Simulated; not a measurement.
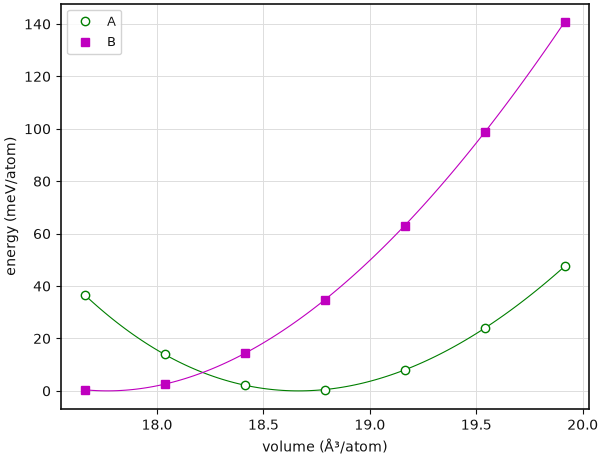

The figure compares two calculations of the energy against volume, each curve from its own zero. The first is for Ta, space group Fm-3m (No. 225).

The cell holds 1 atom.

How it was computed, with an electronic-structure code: plane-wave DFT, no spin polarisation; energies at scaled volumes of the given cell, shape and fractions fixed, counted from the fit's minimum, third-order Birch-Murnaghan fit. Level: LDA.

```
       setting        value
        k mesh     11×11×11
   occupations  Fermi–Dirac
smearing width      0.05 eV
    potentials   built-in PAW
   wave cutoff       420 eV
density cutoff      1680 eV
```

In the second, the level changes from LDA to r2SCAN. The second calculation uses wave cutoff 500.0 eV.

Q: Which of A and B is the second calculation, and what did the change do?

A: A. The equilibrium volume rises from 17.77 to 18.66 Å³/atom (+5.0 %) and the bulk modulus falls from 206 to 200 GPa (−2.9 %).

V0 and the bulk modulus come from third-order Birch–Murnaghan fits.

Time and hardware: 16 timed runs behind this needed 0.48 to 6.5 s of wall time each (median 0.88 s), on 2 threads of AMD EPYC 7B13 (Zen 3). Of these: LDA single point (7 runs), 0.48 to 0.6 s each; r2SCAN equation of state, 6.5 s. This isn't a like-for-like benchmark. The hosts were shared, so the times are rough. The program was a development build.
